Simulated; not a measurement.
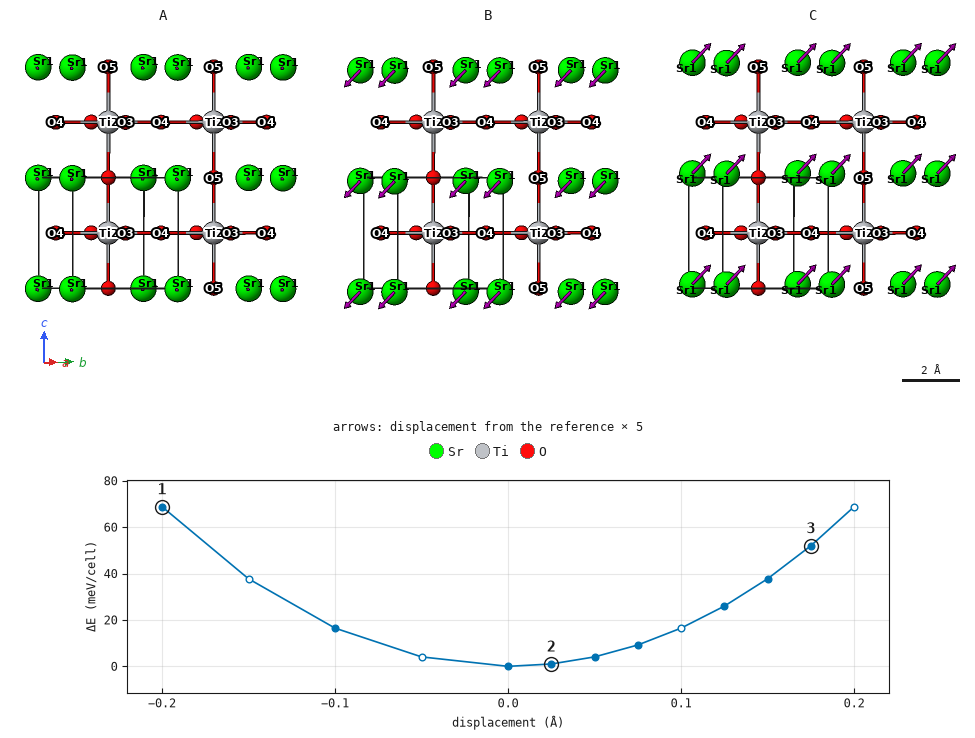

A scan of solid SrTiO3 (Pm-3m): the whole Sr sublattice is shifted rigidly, towards the nearest copy of atom 3 (O) at 2.783 Å, all else fixed. The frames are shuffled; the numbered points of the plot belong to them. Hollow markers are points alike by symmetry, not computed again. Style: ball-and-stick. Shown: the cell of the calculation, repeated 1 × 2 × 2 with one cell outlined, along the a axis, with a slight tilt. Purple arrows: displacements from the reference.

Computed with an electronic-structure code, DFT PBE, scalar-relativistic, plane waves, PAW. Settings: plane-wave cutoff 420 eV; k-point mesh 8 × 8 × 8; occupations gaussian; smearing width 0.05 eV; no spin polarisation. Energies (free energies at the smearing named) are counted from the relaxed crystal.

### Which frame belongs to which numbered point?

Point 1 is frame C (the displacement −0.20 Å, 68.8 meV/cell); 2 is frame A (the displacement 0.025 Å, 1.0 meV/cell); 3 is frame B (the displacement 0.175 Å, 52.0 meV/cell). The lowest computed point lies at the displacement 0.00 Å (0.0 meV/cell). A fit over the points gives a curvature at zero of about 3.3 eV/Å² per cell. The well is symmetric. The distortion takes the space group from Pm-3m to Amm2.

Time and hardware: 9 of the runs behind this (PBE single point; inputs of 5 atoms) took 4.5 to 18 s of wall time each (median 15 s), on one thread of Intel Xeon Platinum 8259CL (Skylake/Cascade Lake). Launch command: `dft run input.yaml --threads 1 --pin off --max-ram 2560MiB --backend cpu --events-out ev --progress --plain --runs-dir out`. The hosts were shared, so the times are rough. The program was a development build.
